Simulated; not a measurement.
## MoS$_{2}$: a changed input and its effect

System: MoS$_{2}$ (3 atoms in the cell).
Method of the first run: DFT PBE+D3(BJ), scalar-relativistic, plane waves, PAW, no spin polarisation.

The structure derives from a Materials Project entry. Text and figures count atoms from 1; the logs count them from 0 in places.

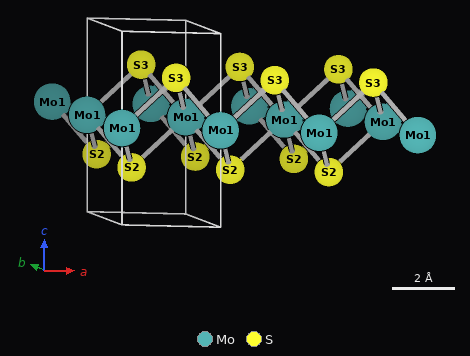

**Figure 1.** The structure (ball-and-stick view of the cell of the calculation, repeated 3 × 2 × 1, seen slightly off an axis; atoms are numbered from 1 in the order of the input). Near neighbours in the crystal (not all of them lie inside the picture): Mo has 6 S at 2.42 Å; S has 3 Mo at 2.42 Å.

Input file, the first run:
```yaml
crystal:
  lattice:
    - [3.2274645616, 0.0, 0.0]
    - [-1.6137322808, 2.7950663001, 0.0]
    - [0.0, 0.0, 6.31247342]
  atoms:
    - { symbol: Mo, position: [0.0, 0.0, 0.5] }
    - { symbol: S, position: [0.33333333, 0.66666667, 0.25531932] }
    - { symbol: S, position: [0.66666667, 0.33333333, 0.74468068] }
basis:
  ecutwfc: 420
kpoints:
  mp_grid: { grid: [18, 18, 8] }
hamiltonian:
  xc: pbe
  dispersion: d3bj
scf:
  occupations: { method: gaussian, width: 0.1 }
output:
  forces: true
  stress: true
  eigenvalues: true
  populations: true
```

Launched with:
```bash
dft run input.yaml --threads 1 --pin off --max-ram 2560MiB --backend cpu --events-out ev --progress --plain --runs-dir out
```

Hardware: 1 thread of Intel Xeon (Sapphire Rapids), 32 GiB of memory available, shared host.

Output, shortened to warnings, some set-up lines, iterations and results (the first run):
```
Basis set: ecut = 420 eV, 1137 PW (Γ), exchange–correlation on 48×48×90 points (8 copies of the dense FFT grid, shifted against one another)
Symmetry: 12 space group operations
k-points: 266 of 2592
Initial density: superposition of atomic densities (neutral atoms: chi_scale 0, normalization atom), corrected by the library's trained network
[...]
SCF iter   1: F=—  HF=-6763.170679 eV  |F-HF|=—  |Δ(HF+E_count)|=         —  Δρ=6.05e-3  dr2=1.96e-2  ethr=1.77e-3  ⟨swp⟩=5.5  Hψ=23947  notcnv=0
SCF iter   2: F=—  HF=-6763.170209 eV  |F-HF|=—  |Δ(HF+E_count)|=   4.71e-4  Δρ=3.06e-3  dr2=9.76e-3  ethr=7.53e-5  ⟨swp⟩=2.5  Hψ=10030  notcnv=0
SCF iter   3: F=—  HF=-6763.168127 eV  |F-HF|=—  |Δ(HF+E_count)|=   2.08e-3  Δρ=3.87e-4  dr2=1.21e-4  ethr=3.75e-5  ⟨swp⟩=2.1  Hψ=6291  notcnv=0
SCF iter   4: F=—  HF=-6763.168123 eV  |F-HF|=—  |Δ(HF+E_count)|=   3.90e-6  Δρ=1.20e-4  dr2=7.21e-6  ethr=4.64e-7  ⟨swp⟩=2.0  Hψ=6939  notcnv=0
SCF iter   5: F=—  HF=-6763.168029 eV  |F-HF|=—  |Δ(HF+E_count)|=   9.38e-5  Δρ=1.88e-5  dr2=1.13e-7  ethr=2.77e-8  ⟨swp⟩=2.0  Hψ=6435  notcnv=0
SCF iter   6: F=-6763.168029 eV  HF=-6763.168029 eV  |F-HF|=1.34e-9  |Δ(HF+E_count)|=   1.51e-7  Δρ=2.88e-6  dr2=3.61e-9  ethr=3.85e-10  ⟨swp⟩=5.4  Hψ=19749  notcnv=0
SCF 1 converged in 6 iterations: F = -6763.168029 eV  dr2 = 3.61e-9
SCF converged after 6 iterations
Free energy (F): -6763.168029 eV
Harris-Foulkes:  -6763.168029 eV  (|F-HF|=1.34e-9)
Internal energy: -6763.161776 eV  (E = F + TS)
E sigma→0 (E₀):  -6763.164903 eV
Entropy (-TS):   -0.006253 eV (-2.084 meV/atom)
Fermi energy:    10.151678 eV
--- Per-component energies (eV) ---
  E_band       = -179.788147
  E_kinetic    = 654.587469
  E_local      = -2090.407013  (includes V_loc(G=0)·N_el)
  E_nonlocal   = 199.433567
  E_hartree    = 806.903384
  E_xc         = -377.659595
  E_vxc        = -403.856926  (∫ρ·V_xc dr)
  E_paw        = -4401.541226  (= ΣΔE_a)
  E_vpaw       = -153.349959  (= ΣTr[D̂ρ^β])
  E_aug_tail   = 0.000047  (compensation charges beyond the density's cutoff)
  E_ewald      = -1553.281402
  E_disp       = -1.197009  (pairwise vdW)
  E_smearing   = -0.006253  (= −TS)
  E_closure    = 0.000000  (closes the sum)
  Σ components = -6763.168029   (vs F -6763.168029, Δ=0.00e0)
--- Forces (eV/Å), atoms counted from 1 ---
  atom   1  Mo     0.00000000     0.00000000     0.00000000
  atom   2  S     -0.00000000    -0.00000000    -0.25306589
  atom   3  S      0.00000000     0.00000000     0.25306589
  max |Σ_I F_I| component: 5.55e-17 eV/Å
--- Stress (GPa, compression-positive) ---
       -3.112135       0.000000      -0.000000
        0.000000      -3.112135      -0.000000
        0.000000      -0.000000      -0.500713
  P = ⅓ Tr σ = -2.2417 GPa (-22.417 kbar)
--- Löwdin populations: 3 sites ---
  site symbol       q [e]
     0     Mo     13.6268
     1      S      6.0915
     2      S      6.0915
  spilling = 0.007315 (of n_electrons = 26.000000)
```

The input of the second run differs as follows (lines with − go, lines with + come):
```diff
-    - [3.2274645616, 0.0, 0.0]
-    - [-1.6137322808, 2.7950663001, 0.0]
-    - [0.0, 0.0, 6.31247342]
+    - [3.1747657158, 0.0, 0.0]
+    - [-1.5873828579, 2.7494277609, 0.0]
+    - [0.0, 0.0, 5.8065784942]
-    - { symbol: S, position: [0.33333333, 0.66666667, 0.25531932] }
-    - { symbol: S, position: [0.66666667, 0.33333333, 0.74468068] }
+    - { symbol: S, position: [0.3333333333, 0.6666666667, 0.2290831857] }
+    - { symbol: S, position: [0.6666666667, 0.3333333333, 0.7709168143] }
+  mixing: { algorithm: anderson, beta: 0.7, ndim: 2 }
-  populations: true
```

How does the second run compare with the first run?

With the same functional and potentials, the second run lies 26.7 meV per atom lower. The pressure goes from −2.24 to −0.01 GPa. The largest force goes from 0.253 to 0.001 eV/Å. The volume per atom goes from 18.98 to 16.89 Å³. The SCF takes 10 iterations against 6. The plane waves at Γ go from 1137 to 991.

Output, shortened to warnings, some set-up lines, iterations and results (the second run):
```
Basis set: ecut = 420 eV, 991 PW (Γ), exchange–correlation on 48×48×80 points (8 copies of the dense FFT grid, shifted against one another)
Symmetry: 12 space group operations
k-points: 266 of 2592
Initial density: superposition of atomic densities (neutral atoms: chi_scale 0, normalization atom), corrected by the library's trained network
[...]
SCF iter   1: F=—  HF=-6763.250147 eV  |F-HF|=—  |Δ(HF+E_count)|=         —  Δρ=4.62e-3  dr2=1.82e-2  ethr=1.77e-3  ⟨swp⟩=5.2  Hψ=24055  notcnv=0
SCF iter   2: F=—  HF=-6763.248569 eV  |F-HF|=—  |Δ(HF+E_count)|=   1.58e-3  Δρ=2.25e-3  dr2=3.13e-3  ethr=6.99e-5  ⟨swp⟩=1.5  Hψ=7672  notcnv=0  κ⁻¹=1.0e0(r=1)
SCF iter   3: F=—  HF=-6763.248253 eV  |F-HF|=—  |Δ(HF+E_count)|=   3.16e-4  Δρ=9.22e-4  dr2=1.05e-3  ethr=1.20e-5  ⟨swp⟩=2.7  Hψ=7433  notcnv=0  κ⁻¹=1.0e0(r=1)
SCF iter   4: F=—  HF=-6763.248194 eV  |F-HF|=—  |Δ(HF+E_count)|=   5.91e-5  Δρ=4.78e-4  dr2=2.39e-4  ethr=4.05e-6  ⟨swp⟩=1.0  Hψ=4519  notcnv=0  κ⁻¹=1.0e0(r=1)
SCF iter   5: F=—  HF=-6763.248179 eV  |F-HF|=—  |Δ(HF+E_count)|=   1.47e-5  Δρ=2.06e-4  dr2=7.48e-5  ethr=9.20e-7  ⟨swp⟩=2.0  Hψ=6846  notcnv=0  κ⁻¹=1.0e0(r=1)
SCF iter   6: F=—  HF=-6763.248227 eV  |F-HF|=—  |Δ(HF+E_count)|=   4.77e-5  Δρ=1.33e-4  dr2=1.40e-5  ethr=2.88e-7  ⟨swp⟩=2.2  Hψ=6061  notcnv=0  κ⁻¹=1.0e0(r=1)
SCF iter   7: F=—  HF=-6763.248226 eV  |F-HF|=—  |Δ(HF+E_count)|=   9.61e-7  Δρ=4.73e-5  dr2=4.49e-6  ethr=5.37e-8  ⟨swp⟩=2.6  Hψ=6645  notcnv=0  κ⁻¹=1.0e0(r=1)
SCF iter   8: F=—  HF=-6763.248226 eV  |F-HF|=—  |Δ(HF+E_count)|=   2.64e-7  Δρ=2.58e-5  dr2=1.24e-6  ethr=1.73e-8  ⟨swp⟩=1.0  Hψ=4519  notcnv=0  κ⁻¹=1.0e0(r=1)
SCF iter   9: F=—  HF=-6763.248226 eV  |F-HF|=—  |Δ(HF+E_count)|=   1.98e-9  Δρ=1.03e-5  dr2=1.91e-7  ethr=4.79e-9  ⟨swp⟩=2.0  Hψ=6356  notcnv=0  κ⁻¹=1.0e0(r=1)
SCF iter  10: F=-6763.248226 eV  HF=-6763.248226 eV  |F-HF|=1.73e-9  |Δ(HF+E_count)|=   2.23e-8  Δρ=5.31e-6  dr2=2.18e-8  ethr=3.85e-10  ⟨swp⟩=4.3  Hψ=14757  notcnv=0
SCF 1 converged in 10 iterations: F = -6763.248226 eV  dr2 = 2.18e-8
SCF converged after 10 iterations
Stability not checked: this state was not tested for a lower state beside it, because the mixer in use, unlike msr1, does not test its closes by its own steps (another_mixer; see scf.mixing.algorithm and scf.lower_state_search)
Free energy (F): -6763.248226 eV
Harris-Foulkes:  -6763.248226 eV  (|F-HF|=1.73e-9)
Internal energy: -6763.242125 eV  (E = F + TS)
E sigma→0 (E₀):  -6763.245176 eV
Entropy (-TS):   -0.006101 eV (-2.034 meV/atom)
Fermi energy:    12.061903 eV
--- Per-component energies (eV) ---
  E_band       = -131.452068
  E_kinetic    = 656.529306
  E_local      = -1715.710713  (includes V_loc(G=0)·N_el)
  E_nonlocal   = 199.669446
  E_hartree    = 643.310793
  E_xc         = -378.520537
  E_vxc        = -405.074740  (∫ρ·V_xc dr)
  E_paw        = -4401.638739  (= ΣΔE_a)
  E_vpaw       = -153.484334  (= ΣTr[D̂ρ^β])
  E_aug_tail   = 0.000047  (compensation charges beyond the density's cutoff)
  E_ewald      = -1765.530502
  E_disp       = -1.351227  (pairwise vdW)
  E_smearing   = -0.006101  (= −TS)
  E_closure    = -0.000000  (closes the sum)
  Σ components = -6763.248226   (vs F -6763.248226, Δ=0.00e0)
--- Forces (eV/Å), atoms counted from 1 ---
  atom   1  Mo     0.00000000    -0.00000000     0.00000000
  atom   2  S      0.00000000    -0.00000000     0.00083226
  atom   3  S     -0.00000000     0.00000000    -0.00083226
  max |Σ_I F_I| component: 4.63e-18 eV/Å
--- Stress (GPa, compression-positive) ---
       -0.000333      -0.000000      -0.000000
        0.000000      -0.000333      -0.000000
        0.000000      -0.000000      -0.042398
  P = ⅓ Tr σ = -0.0144 GPa (-0.144 kbar)
```

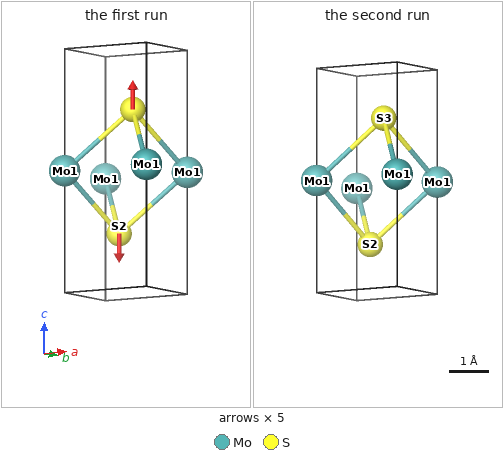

**Figure 2.** The two input geometries at one scale (ball-and-stick view of the cell of the calculation, seen at an oblique angle). The red arrows on the first give the shifts of the atoms relative to the cell, with their mean removed, magnified 5 times. The largest moves relative to the cell, 0.15 Å, are those of S2 and S3. Mo stays in place. (The mean shift of all atoms is removed.) The volume changes by −11.0 %, with a = b 3.227 → 3.175 Å (−1.6 %), c 6.312 → 5.807 Å (−8.0 %). Among the contacts that change: Mo1–S2 2.420 → 2.415 Å.

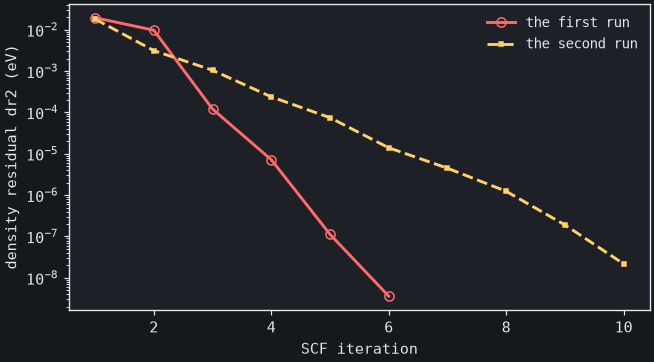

**Figure 3.** Convergence of the two runs: density residual dr2 against the SCF iteration. The first run takes 6 iterations in all, and the second run takes 10.

The two runs side by side:

```csv
quantity,the first run,the second run
outcome,converged,converged
free energy per atom (eV),−2254.3893,−2254.4161
"energy per atom, smearing taken to zero (eV)",−2254.3883,−2254.4151
gap on the mesh (eV),0.00,0.00
pressure (GPa),−2.24,−0.01
volume per atom (Å³),18.98,16.89
largest force (eV/Å),0.253,0.001
SCF iterations,6,10
irreducible k-points,266,266
plane waves at Γ,1137,991
wall time (shared host),10 s,8.2 s
```
